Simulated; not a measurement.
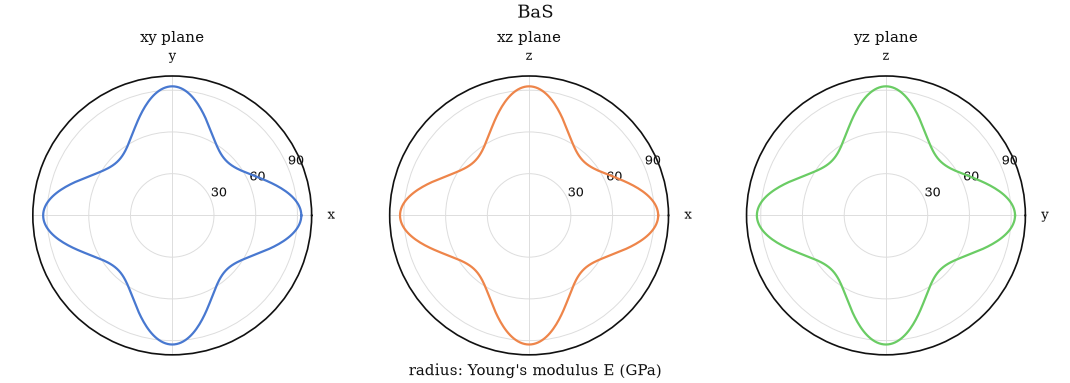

Young's modulus as a function of direction in the xy, xz and yz planes for BaS, space group Fm-3m (No. 225).

Over all directions E runs from 49 to 93 GPa, a ratio of 1.91. E is 93 GPa along x, y and z alike, and 49 GPa along the body diagonal x + y + z. The Hill averages are K = 46 GPa and G = 25 GPa; K/G = 1.81.

Computed with an electronic-structure code: plane-wave DFT, no spin polarisation; elastic constants in Voigt order on the axes of the given cell. Level: PBE.

- k mesh: 5×5×5
- occupations: fixed
- potentials: built-in PAW
- wave cutoff: 420 eV
- density cutoff: 1680 eV
- program settings: xc grid level 2, xc grid task forces

The given structure:
```yaml
crystal:
  lattice:
    - [0.00000, 3.19375, 3.19375]
    - [3.19375, 0.00000, 3.19375]
    - [3.19375, 3.19375, 0.00000]
  atoms:
    - { symbol: Ba, position: [0.00000, 0.00000, 0.00000] }
    - { symbol: S, position: [0.50000, 0.50000, 0.50000] }
```

Time and hardware: the PBE elastic-constant run behind this (2 atoms in its input) needed 2.7 s of wall time on 2 threads of Arm Neoverse V2, with a peak memory of 0.34 GiB. The host was shared with other jobs. The program was a development build.
